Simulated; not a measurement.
LiAl27 (cell with a defect)

```cif
data_structure
_symmetry_space_group_name_H-M 'P 1'
_symmetry_Int_Tables_number 1
_cell_length_a 8.5736
_cell_length_b 8.5736
_cell_length_c 8.5736
_cell_angle_alpha 60.000
_cell_angle_beta 60.000
_cell_angle_gamma 60.000
_cell_volume 445.63
loop_
_atom_site_label
_atom_site_type_symbol
_atom_site_fract_x
_atom_site_fract_y
_atom_site_fract_z
_atom_site_occupancy
Al1 Al 0.66862 0.66563 0.00076 1
Al2 Al 0.35749 0.69166 0.97529 1
Al3 Al 0.66449 0.33391 0.00079 1
Al4 Al 0.98096 0.68470 0.98216 1
Al5 Al 0.35438 0.31108 0.97844 1
Al6 Al 0.66792 0.99912 0.00082 1
Al7 Al 0.99881 0.33220 0.99922 1
Al8 Al 0.33293 0.00055 0.00075 1
Al9 Al 0.99956 0.00072 0.99983 1
Al10 Al 0.66277 0.66769 0.33472 1
Al11 Al 0.33299 0.66618 0.33310 1
Al12 Al 0.66852 0.33417 0.33223 1
Al13 Al 0.98002 0.68558 0.35288 1
Al14 Al 0.35531 0.31012 0.35682 1
Al15 Al 0.66794 0.99909 0.33224 1
Al16 Al 0.98300 0.31680 0.35001 1
Al17 Al 0.33364 0.99848 0.33391 1
Al18 Al 0.00153 0.00043 0.33215 1
Al19 Al 0.66843 0.66563 0.66525 1
Al20 Al 0.33320 0.66643 0.66695 1
Al21 Al 0.66831 0.33419 0.66537 1
Al22 Al 0.00151 0.66553 0.66669 1
Al23 Al 0.33289 0.33414 0.66672 1
Al24 Al 0.66826 0.99997 0.66605 1
Al25 Al 0.99902 0.33239 0.66911 1
Al26 Al 0.33294 0.00035 0.66604 1
Al27 Al 0.00155 0.00025 0.66614 1
Li1 Li 0.17677 0.50063 0.16241 1
```

All numbers below come from an electronic-structure code, DFT PBE, scalar-relativistic, plane waves, PAW.

> What can the converged valence pseudo-density and electron localisation function tell about the bonding?

Li–Al (2.25 Å): ρ at the midpoint is about 0.21 e/Å³; the ELF peaks at about 0.70 in the valence shell of Al, 1.0 Å from its nucleus, and is about 0.60 at the midpoint.
Al–Al (2.87 Å): the density is about 0.2 e/Å³ at the midpoint; the ELF peaks at about 0.65 between the atoms.

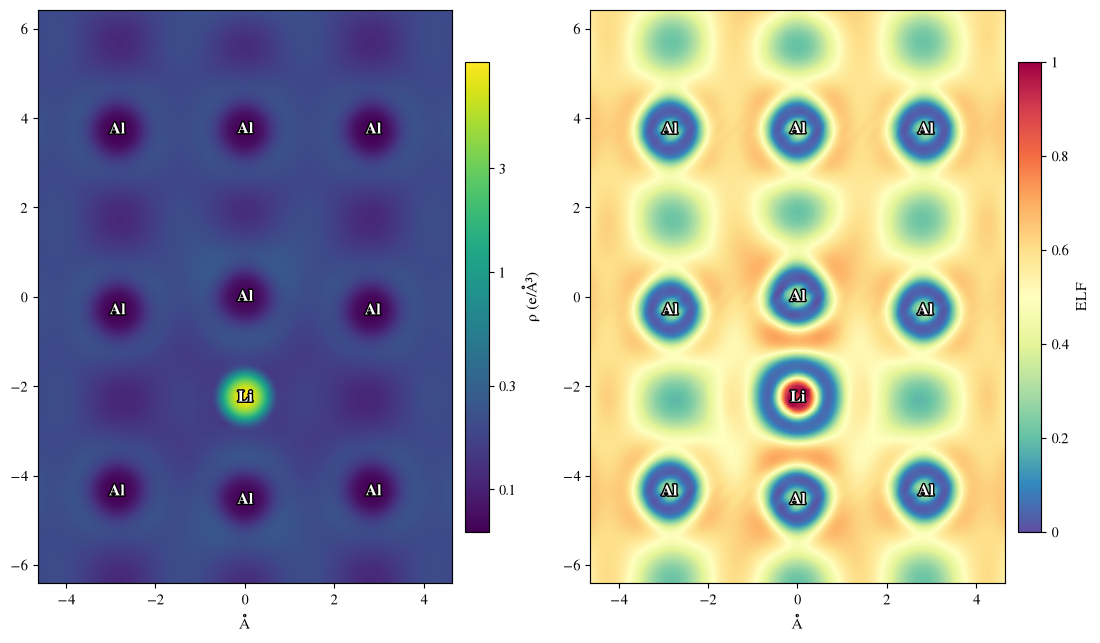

Computed valence pseudo-density and electron localisation function on the (11̄0) plane of the calculation cell, in this order. 

Run time: a run of the PBE relaxation behind this (28 atoms in its input) took 35 s on 4 threads of Intel Xeon 6975P-C (Granite Rapids), with a peak memory of 1.2 GiB. The command was `dft run input.yaml --threads 4 --pin off --max-ram 8192MiB --backend cpu --events-out ev --progress --plain --runs-dir out`. The host was shared, so the time is rough. The program was a development build.
